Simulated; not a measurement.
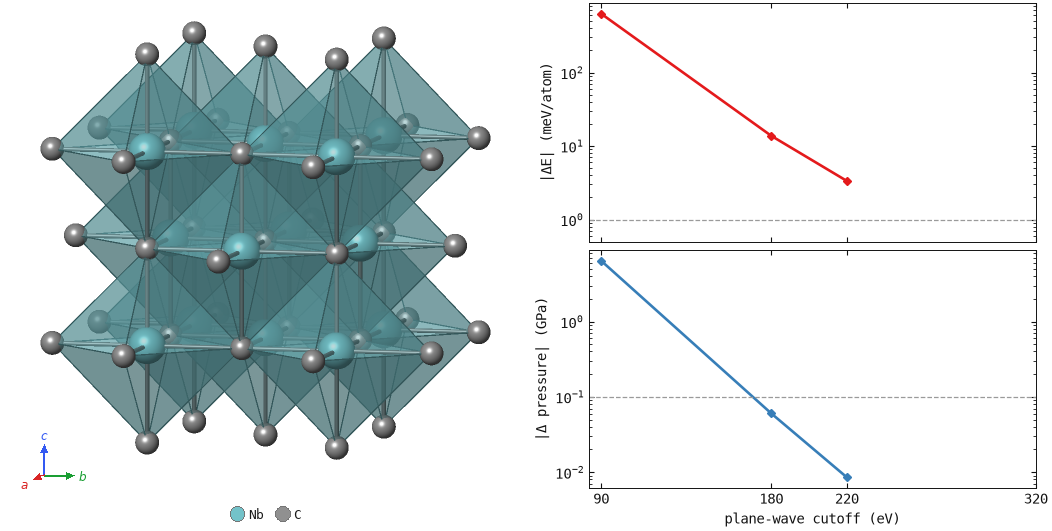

Beside the plot: the structure in its conventional cell.

Convergence test: the plane-wave cutoff (density cutoff scaled with it) is varied and all else is held.
- system: NbC (Fm-3m, 2 atoms in the cell)
- method: DFT, PBE, all-electron LAPW, scalar-relativistic; 14×14×14 k-mesh, Fermi–Dirac smearing of 0.05 eV
ΔE is the free energy less its value at the largest setting, 320 eV.
Dashed lines or grey bands mark the tolerance: 1 meV/atom and 0.1 GPa.
The pressure holds the program's Pulay correction for the finite basis; without it, low cutoffs would be much further off.

From which setting is the free energy converged to 1 meV/atom?

Answer. The free energy at the last setting but one, 220 eV, is still more than 1 meV/atom from the largest setting's value, so the scan doesn't show it converged. It is off by 630 meV/atom at 90 eV, 14 meV/atom at 180 eV and 3.3 meV/atom at 220 eV (always above it). The smaller bases give higher energies, which fall towards the limit as the basis grows.

And the pressure, to 0.1 GPa?

Answer. The pressure is within 0.1 GPa of the largest setting's value from 180 eV on. It is off by 6.4 GPa at 90 eV (always above it).

Cost: 4 timed runs behind this (inputs of 2 atoms) took 10 to 19 s of wall time each, on one thread (processor not recorded). The program was a development build.
